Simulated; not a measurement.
```
CELL_PARAMETERS angstrom
4.82754 2.78718 5.24311
-4.82754 2.78718 5.24311
0.00000 -5.57436 5.24311
ATOMIC_POSITIONS crystal
Sn 0.38833 0.38833 0.72167
Ga 0.38965 0.72595 0.38484
Ga 0.72595 0.05151 0.72299
Ga 0.38965 0.05151 0.05928
Ga 0.72595 0.38965 0.38484
Ga 0.05151 0.72595 0.72299
Ga 0.72239 0.72239 0.05573
Ga 0.05535 0.05535 0.38869
Ga 0.05151 0.38965 0.05928
Ga 0.44421 0.78363 0.77755
Ga 0.44372 0.10669 0.44003
Ga 0.78363 0.44421 0.77755
Ga 0.44421 0.44421 0.11697
Ga 0.77775 0.77775 0.44341
Ga 0.10669 0.10669 0.77706
Ga 0.77775 0.11008 0.11109
Ga 0.10669 0.44372 0.44003
Ga 0.11008 0.77775 0.11109
N 0.51996 0.51996 0.85329
N 0.51435 0.84609 0.51445
N 0.84609 0.18112 0.84768
N 0.51435 0.18112 0.17942
N 0.84609 0.51435 0.51445
N 0.18112 0.84609 0.84768
N 0.84753 0.84753 0.18087
N 0.18192 0.18192 0.51526
N 0.18112 0.51435 0.17942
N 0.22889 0.57772 0.56222
N 0.23545 0.90327 0.23660
N 0.57772 0.22889 0.56222
N 0.22889 0.22889 0.91105
N 0.57023 0.57023 0.23779
N 0.90327 0.90327 0.56878
N 0.57023 0.90446 0.90357
N 0.90327 0.23545 0.23660
N 0.90446 0.57023 0.90357
```

The calculation used DFT PBE, scalar-relativistic, plane waves, PAW.

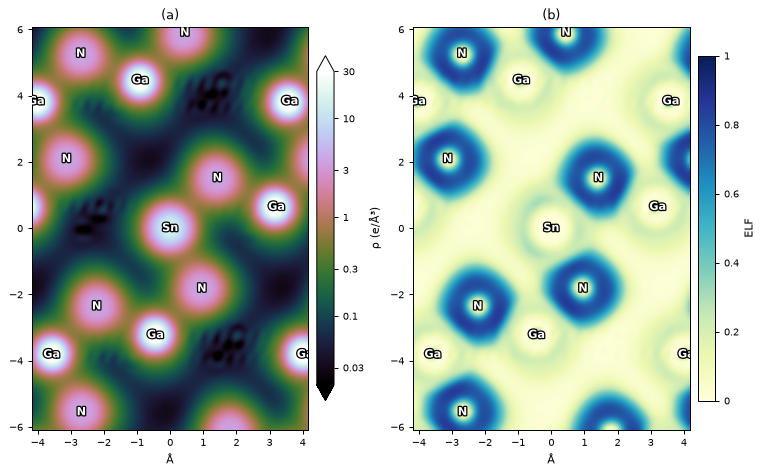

Ga$_{17}$SnN$_{18}$ (cell charge +1, with a compensating background) (cell with a defect). (a) valence electron density; (b) electron localisation function on the (011̄) plane of the calculation cell.

Core electrons are frozen (PAW), and the valence fields are smoothed inside the atomic spheres.

> What do the fields say about this system?

The section cuts through Sn, Ga and N sites. Ga–N (1.97 Å): the density is about 0.72 e/Å³ at the midpoint; the ELF peaks at about 0.85 in the valence shell of N, 0.7 Å from its nucleus, and is about 0.50 at the midpoint. Sn–N (2.07 Å): ρ at the midpoint is about 0.76 e/Å³; the ELF peaks at about 0.80 in the valence shell of N, 0.7 Å from its nucleus, and is about 0.35 at the midpoint. Ga–N (1.99 Å): ρ is about 0.68 e/Å³ halfway; the ELF peaks at about 0.85 in the valence shell of N, 0.7 Å from its nucleus, and is about 0.45 at the midpoint. The density dies away to nearly zero in the voids.

The PBE relaxation behind this (36 atoms in its input) needed 26 s on 8 threads of Arm Neoverse V1, with a peak memory of 1.2 GiB. The command was `dft run input.yaml --threads 8 --pin off --max-ram 16384MiB --backend cpu --events-out ev --progress --plain --runs-dir out`. The host was shared with other jobs. The program was a development build.
